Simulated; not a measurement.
The coordinates of a crystal:

```cif
data_structure
_symmetry_space_group_name_H-M 'I -4 2 d'
_symmetry_Int_Tables_number 122
_cell_length_a 5.9940
_cell_length_b 5.9940
_cell_length_c 11.9100
_cell_angle_alpha 90.000
_cell_angle_beta 90.000
_cell_angle_gamma 90.000
_cell_volume 427.90
loop_
_atom_site_label
_atom_site_type_symbol
_atom_site_symmetry_multiplicity
_atom_site_Wyckoff_symbol
_atom_site_fract_x
_atom_site_fract_y
_atom_site_fract_z
_atom_site_occupancy
Cu1 Cu 4 a 0.00000 0.00000 0.00000 1
Te1 Te 8 d 0.25000 0.25000 0.12500 1
Ga1 Ga 4 b 0.50000 0.50000 0.00000 1
```

Question: What crystal do these data define?

Answer: The structure is one of GaCuTe2. Space group: I-42d (No. 122). Lattice: body-centred tetragonal. It belongs to the family called chalcopyrite. In the cell are 4 Ga, 4 Cu, 8 Te, which makes 4 formula units. Cu is linked to four Te in a tetrahedral arrangement at 2.59 Å. Around each Te lie two Cu and two Ga in a tetrahedral arrangement (2.59 Å to Cu, 2.59 Å to Ga). The neighbours of Ga are four Te in a tetrahedral arrangement at 2.59 Å. The bonds build a three-dimensional framework.

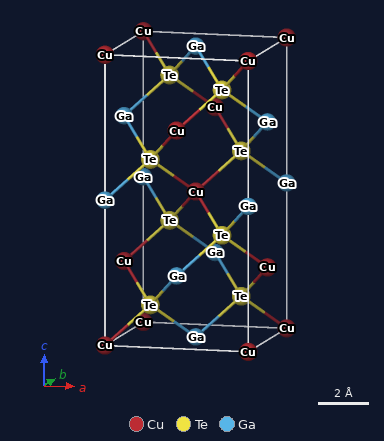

Drawn in the ball-and-stick manner and seen slightly off an axis. The parallelepiped is the conventional unit cell.

Provenance: a structure as deposited in the Crystallography Open Database. Earlier steps of the study may have refined or changed the cell and positions. The program was used for an electronic-structure calculation on it.

Cost: the run behind this (8 atoms in its input) took 82 s of wall time on 2 threads (processor not recorded). The program was a development build.
